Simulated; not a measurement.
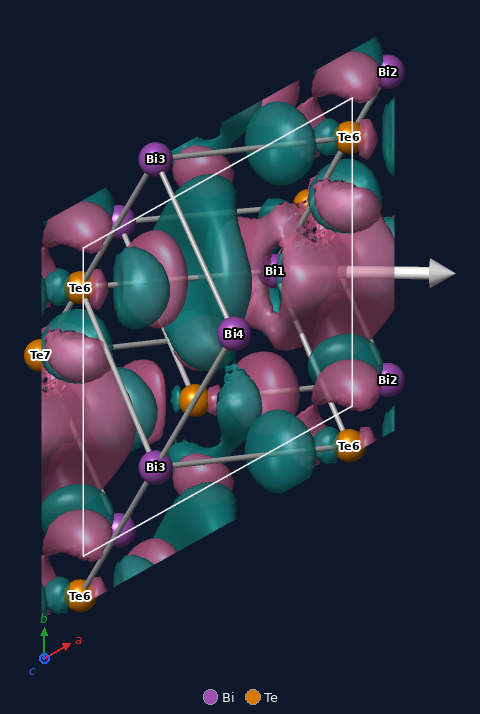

The picture shows: Bi4Te3. Bi1 was moved by 0.05 Å along [2 −1 0] in the axes of the cell drawn (arrow, not to scale). Change of the density less the rigid motion of the neutral atom's own density: teal surfaces at +0.001 and pink ones at −0.001 e/Å³, in the cell of the calculation (origin moved) seen along the c axis.

Space group R-3m. Not relaxed before the move (largest force component 0.4 eV/Å).

Computed with DFT PBE, scalar-relativistic, plane waves, PAW.

Core electrons are frozen (PAW), so the fields are smoothed inside the atomic spheres.

Question: How do the electrons respond beyond following the atom?

Answer: About 0.03 e is rearranged in the cell. Outside the cores the largest gain, 0.003 e/Å³, lies 1.4 Å from a bismuth nucleus, and the largest loss, 0.003 e/Å³, lies 1.4 Å from a tellurium nucleus and 1.8 Å from a bismuth one.

Question: How much does the computed force on the atom change?

Answer: The force on it changes by 0.11 eV/Å along the move, against it: a stiffness of about 2.1 eV/Å² for this sublattice shift.

Of two timed runs behind this (inputs of 7 atoms), the shorter took 3.1 min of wall time and the longer 6.3 min, on 2 threads of Arm Neoverse N1. Launch command: `dft run input.yaml --threads 2 --pin off --max-ram 4096MiB --backend cpu --events-out ev --progress --plain --runs-dir out`. The hosts were shared, so the times are rough. The program was a development build.
